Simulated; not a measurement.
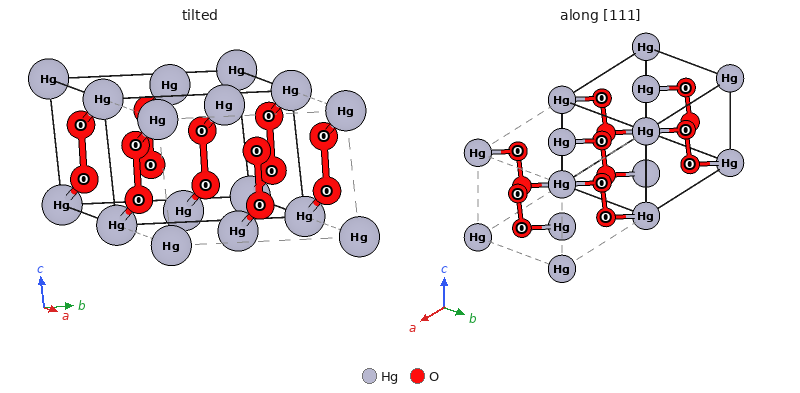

We look at a ball-and-stick model of the crystal slightly off an axis and along [111]. The structure is repeated 2×1×1 times; solid lines mark one conventional unit cell.

- Chemical formula HgO2.
- It takes space group C2/m (No. 12) on a base-centred monoclinic lattice.
- The cell has 6 atoms, namely 2 Hg, 4 O.
- Counting atoms within bonding range gives coordination numbers of Hg 2 and O 2.

Source of the structure: a structure as deposited in the Crystallography Open Database. Earlier steps of the study may have refined or changed the cell and positions. It was run through an electronic-structure code as a DFT input.

At this level of theory the cell isn't at rest (compressed, at 11 GPa and force components up to 1.2 eV/Å), so its distances can differ from those at equilibrium, the more so the softer the solid.

Time and hardware: the PBE single point behind this (3 atoms in its input) took 0.5 s on 2 threads (processor not recorded). The program was a development build.
